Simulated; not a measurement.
Single-point calculation of ZrO$_{2}$

ZrO$_{2}$ (P2₁/c, 12 atoms in the cell), computed with DFT r2SCAN, scalar-relativistic, plane waves, PAW.

The structure derives from an entry of the Crystallography Open Database. The run did not end well.

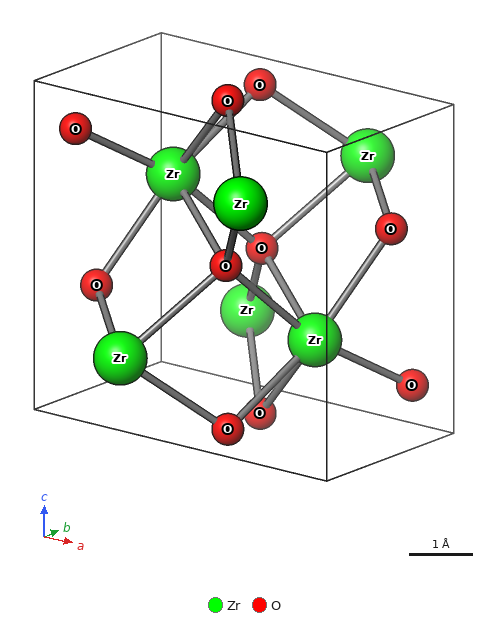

Fig. 1: The input geometry (ball-and-stick view of the cell of the calculation, seen slightly off an axis). An atom can appear more than once, as a periodic image. Near neighbours in the periodic cell (some may lie outside the picture): Zr has 7 O at 2.05 to 2.27 Å; O has 4 Zr at 2.15 to 2.27 Å; O has 3 Zr at 2.05 to 2.16 Å.

### Input file
```yaml
crystal:
  lattice:
    - [5.1543011543, 0.0, -0.0112910499]
    - [0.0, 5.2255625207, 0.0]
    - [-0.8602085779, 0.0, 5.2616510834]
  atoms:
    - { symbol: Zr, position: [0.2761165563, 0.0421325967, 0.2097331467] }
    - { symbol: Zr, position: [0.7238834437, 0.5421325967, 0.2902668533] }
    - { symbol: Zr, position: [0.7238834437, 0.9578674033, 0.7902668533] }
    - { symbol: Zr, position: [0.2761165563, 0.4578674033, 0.7097331467] }
    - { symbol: O, position: [0.4496807539, 0.7572560856, 0.4777904092] }
    - { symbol: O, position: [0.5503192461, 0.2572560856, 0.0222095908] }
    - { symbol: O, position: [0.5503192461, 0.2427439144, 0.5222095908] }
    - { symbol: O, position: [0.4496807539, 0.7427439144, 0.9777904092] }
    - { symbol: O, position: [0.0687780745, 0.3327438594, 0.3447606089] }
    - { symbol: O, position: [0.9312219255, 0.8327438594, 0.1552393911] }
    - { symbol: O, position: [0.9312219255, 0.6672561406, 0.6552393911] }
    - { symbol: O, position: [0.0687780745, 0.1672561406, 0.8447606089] }
basis:
  ecutwfc: 500
kpoints:
  mp_grid: { grid: [6, 6, 6] }
hamiltonian:
  xc: r2scan
scf:
  occupations: { method: gaussian, width: 0.02 }
  n_extra_bands: 48
output:
  forces: false
  stress: false
  eigenvalues: true
  optics: { e_range: [0, 14], sigma: 0.1, nscf_kmesh: { grid: [9, 9, 9] } }
checkpoint:
  read: start.run
  write: ck
  compress: false
  write_wavefunctions: false
  write_every: 100000
```

Hardware: 2 threads of Arm Neoverse V2, 24 GiB of memory available, shared host.

Launch command:
```bash
dft run input.yaml --threads 2 --pin off --max-ram 5120MiB --backend cpu --events-out ev --progress --plain --runs-dir out
```

### Output
```
scf.n_extra_bands = 48 over 48 filled bands (N_el = 96.0): the run solves 96 bands
Engine: dft, aarch64-unknown-linux-gnu
Pseudopotentials: kind: paw
Pseudopotential: Zr, paw, valence charge 12, recommended cutoff 500 eV (meta_gga), Zr.paw
Pseudopotential: O, paw, valence charge 6, recommended cutoff 500 eV (meta_gga), O.paw
Functional definition: r2SCAN
  parameter k0 = 0.174
  parameter k1 = 0.065
  parameter a1 = 4.9479
  exchange = r2scan_x(k0 = k0, k1 = k1, a1 = a1)
  correlation = r2scan_c
Crystal: 12 atoms, lattice volume = 141.667 Å³
Basis set: ecut = 500 eV, 3633 PW (Γ), exchange–correlation on 160×160×160 points (64 copies of the dense FFT grid, shifted against one another)
Bands: 96, of which v1, the nominal top of the filled ones, is band 48 counted from 1 (47 counted from 0)
Symmetry: 4 space group operations
Space group: P21/c (ITA 14), of the structure as read, at distance tolerance 5.2e-5 Å
k-points: 80 of 216
Non-local potential: Zr, projectors of the file, l = 0: 3, l = 1: 2, l = 2: 2, l = 3: 2
Non-local potential: O, projectors of the file, l = 0: 2, l = 1: 2, l = 2: 1
PAW form: soft (Blöchl's): semilocal exchange-correlation on the pseudo side does not see the compensation charge
PAW frozen core: Zr, regenerated for the run's functional (the file was generated under x = pbe(κ = 0.804, μ = 0.2195149727645171), c = pbe(β = 0.06672455060314922))
PAW frozen core: O, regenerated for the run's functional (the file was generated under x = pbe(κ = 0.804, μ = 0.2195149727645171), c = pbe(β = 0.06672455060314922))
PAW one-centre angular grid: Zr, 590 points (default); XC on 160 Gauss nodes
PAW one-centre angular grid: O, 302 points (default); XC on 160 Gauss nodes
Initial density: read from a saved state, or passed on in memory by an earlier SCF of this step, an earlier step, the calling program or the single point that the run made first
Stability of the state it starts from, as read at its close in the unpolarized treatment: not read negative (Ritz values of 1 − χ₀K, real part plus size of imaginary part, from 0.96 to 1.2, by its mixing steps under the symmetry group of the SCF that read it)
Initial wavefunctions: pseudopotential atomic-orbital guess
Functional: x = r2scan, c = r2scan; τ floored in thin density (d = 2e-4 eV/Å³)
iter 1 solved again at ethr=1.51e-8 eV; its pass at ethr=3.10e-3 eV (dr2=1.45e-5 eV) is discarded
SCF iter   1: F=—  HF=-21352.911448 eV  |F-HF|=—  |Δ(HF+E_count)|=         —  Δρ=3.94e-6  dr2=2.33e-8  dr2_τ=5.37e-10  ethr=1.51e-8  ⟨swp⟩=5.1  Hψ=58687  notcnv=0  defer=1
preconditioner: auto → Resta (q_TF=auto, 2.557 Å⁻¹)  ε∞=2.4  [insulator: Δε(μ)=4.156 eV  Ē_g=25.149 eV  σ=0.020 eV  W_gap=1.00  n_scr=34 (ndim 8)  ℏωp=29.3 eV  f_vac=0.028  D(μ)=0.00/eV (n_scr^D=0)  ε∞_Penn≈2.4]
SCF iter   2: F=—  HF=-21352.911449 eV  |F-HF|=—  |Δ(HF+E_count)|=   1.04e-6  Δρ=1.64e-6  dr2=2.10e-9  dr2_τ=1.08e-9  ethr=2.42e-11  ⟨swp⟩=2.2  Hψ=11556  notcnv=0
SCF iter   3: F=—  HF=-21352.911449 eV  |F-HF|=—  |Δ(HF+E_count)|=  4.87e-10  Δρ=7.59e-7  dr2=7.08e-10  dr2_τ=5.99e-11  ethr=2.19e-12  ⟨swp⟩=2.4  Hψ=10226  notcnv=0
SCF iter   4: F=—  HF=-21352.911449 eV  |F-HF|=—  |Δ(HF+E_count)|=  3.24e-10  Δρ=2.50e-7  dr2=6.08e-11  dr2_τ=5.22e-12  ethr=1.00e-12  ⟨swp⟩=1.1  Hψ=7689  notcnv=0
SCF iter   5: F=-21352.911449 eV  HF=-21352.911449 eV  |F-HF|=3.64e-12  |Δ(HF+E_count)|=  2.18e-11  Δρ=5.32e-8  dr2=3.26e-12  dr2_τ=3.90e-13  ethr=1.00e-12  ⟨swp⟩=3.4  Hψ=14721  notcnv=0
SCF 1 converged in 5 iterations: F = -21352.911449 eV  dr2 = 3.26e-12
  greatest PAW one-centre occupation: 0.990 electrons in one spin orbital (limit 2), on the Zr atom at site 2 (counted from 0), in its partial waves of l = 1
```

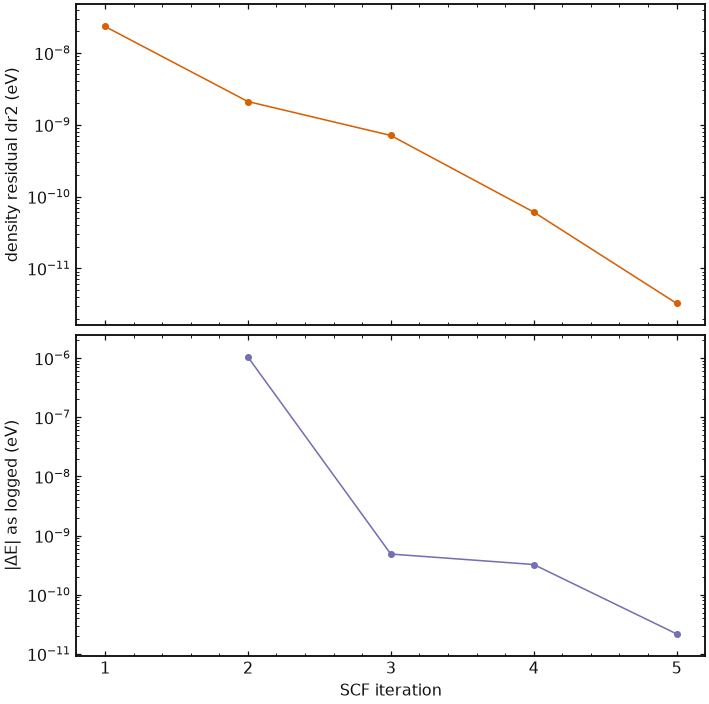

Fig. 2: Convergence of the self-consistent field: density residual dr2 and size of the energy change against the SCF iteration. The run ended after 5 iterations.

```
NSCF: frozen V_eff on 205 k-points
Optics k sum: 0 of 205 k-points
Optics k sum: 11 of 205 k-points
Optics k sum: 21 of 205 k-points
Optics k sum: 31 of 205 k-points
```

### What the run reported

```json
{"quantity": "outcome", "value": "stopped at the time limit"}
{"quantity": "space group (tolerance 0.01 Å)", "value": "P2₁/c (14)"}
{"quantity": "wall time", "value": "7.2 min (CPU time 13 min)"}
{"quantity": "peak memory", "value": "2.9 GiB"}
```

### What went wrong

The run was cut off by its time limit, so the output is incomplete.
